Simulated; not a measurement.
## Electronic structure of KBr in real space

Input file:

```
crystal:
  lattice:
    - [0.0, 3.3, 3.3]
    - [3.333, 0.0, 3.3]
    - [3.333, 3.3, 0.0]
  atoms:
    - { symbol: Br, position: [0.5, 0.5, 0.5] }
    - { symbol: K, position: [0.0, 0.0, 0.0] }
hamiltonian:
  xc: pbe
  pseudopotentials: { kind: paw }
kpoints:
  mp_grid: { grid: [7, 7, 7] }
scf:
  occupations: { method: fermi_dirac, width: 0.05 }
output:
  forces: true
  stress: true
  eigenvalues: true
  write_density: true
  write_potential: true
  elf: true
  volumetric_format: npy
relax:
  f_tol: 0.01
  max_steps: 40
```

Launched as:

```sh
dft run input.yaml --threads 2 --pin off --max-ram 5632MiB --backend cpu --events-out ev --progress --plain --runs-dir out
```

Below, planes, directions and counts refer to the conventional cell (a = 4.67 Å, b = 4.67 Å, c = 6.67 Å, α = 90.00°, β = 90.00°, γ = 90.00°).

Space group I4/mmm.

Level of theory: Kohn-Sham DFT of a periodic cell, PBE, built-in PAW.

In a PAW calculation such maps are meaningful between the atoms, not at the nuclei.

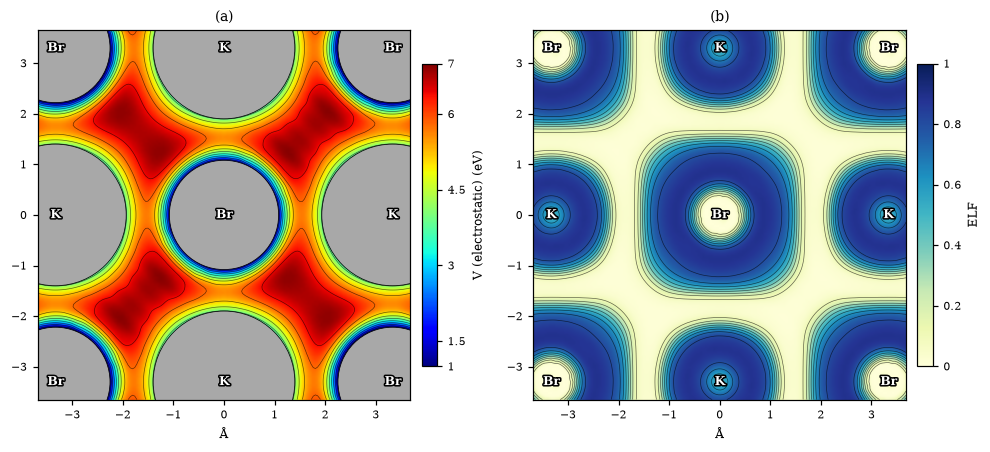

Figure 1. (a) electrostatic potential (local pseudopotential plus Hartree) felt by an electron; (b) ELF on the (110) plane of the conventional cell. Grey discs cover the atomic cores in the potential map.

Question: Describe what can be read from this map.

Answer:
- The section cuts through Br and K sites.
- K–Br (3.30 Å): the ELF is about 0.10 at the midpoint (a largely ionic contact).
- The features right at K lie inside the PAW spheres, where the map follows smoothed inner orbitals and isn't to be read closely.
- Outside the cores the potential energy rises away from the atoms and is highest about 1.8 Å from the nearest atoms; its zero is arbitrary.

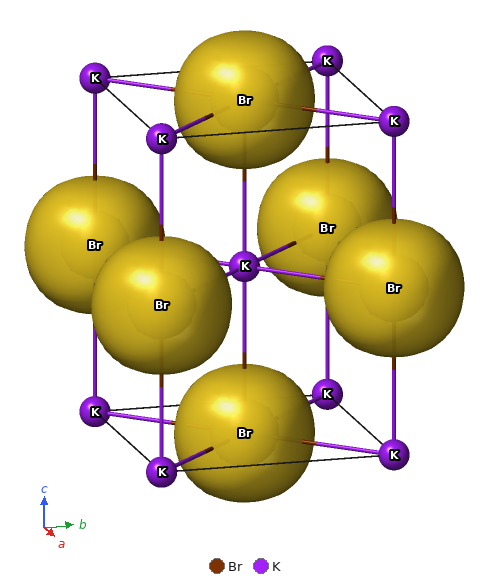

Figure 2. Isosurface of the ELF at 0.75 (yellow), seen slightly off an axis. Core shells and regions of very low density are left out. Sticks mark near contacts.

Question: Identify the bonds, lone pairs and shells in this picture.

Answer: The surface consists of two regions wrapped around Br (the valence shell of each), counted in one cell of 4 atoms. Regions shared between cells count once.

Question: Does the calculation give a band gap?

Answer: It is gapped, with a Kohn–Sham gap of 4.4 eV on the k-point mesh (the band edges may lie off the mesh, which would make the gap smaller).

The PBE relaxation behind this (2 atoms in its input) took 1.8 s of wall time on 2 threads of Arm Neoverse V1, with a peak memory of 0.34 GiB. The host was shared, so the time is rough. The program was a development build.
